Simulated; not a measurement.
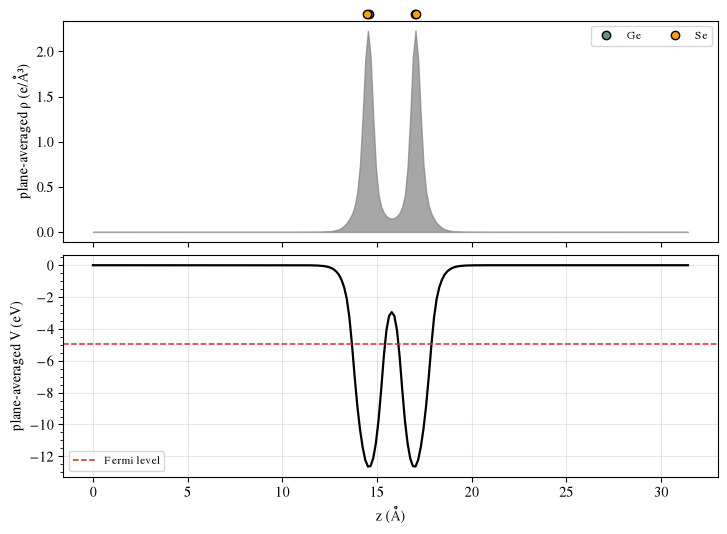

The picture shows: GeSe (slab). Plane average of the electrostatic potential (local pseudopotential plus Hartree) felt by an electron and of the valence charge density (pseudo) across the slab. Circles mark the heights of the atoms.

All numbers below come from an electronic-structure code, DFT HSE06, scalar-relativistic, plane waves, PAW.

Core electrons are frozen (PAW), and the valence fields are smoothed inside the atomic spheres.

Question: How far above the Fermi level of the calculation is the vacuum level?

Answer: 4.9 eV. The slab has a gap, so where the Fermi level lies in it, or at its edge, is a convention, and this isn't a work function in the metallic sense.

Question: What are the slab's thickness and the vacuum gap?

Answer: The outermost nuclei are 2.6 Å apart, in 2 atomic planes; the rest of the cell's height, 29.0 Å, is vacuum.

Cost: the run behind this (4 atoms in its input) took 18 min of wall time on 2 threads of Arm Neoverse V1, with a peak memory of 3.5 GiB. The host was shared, and the program was a development build.
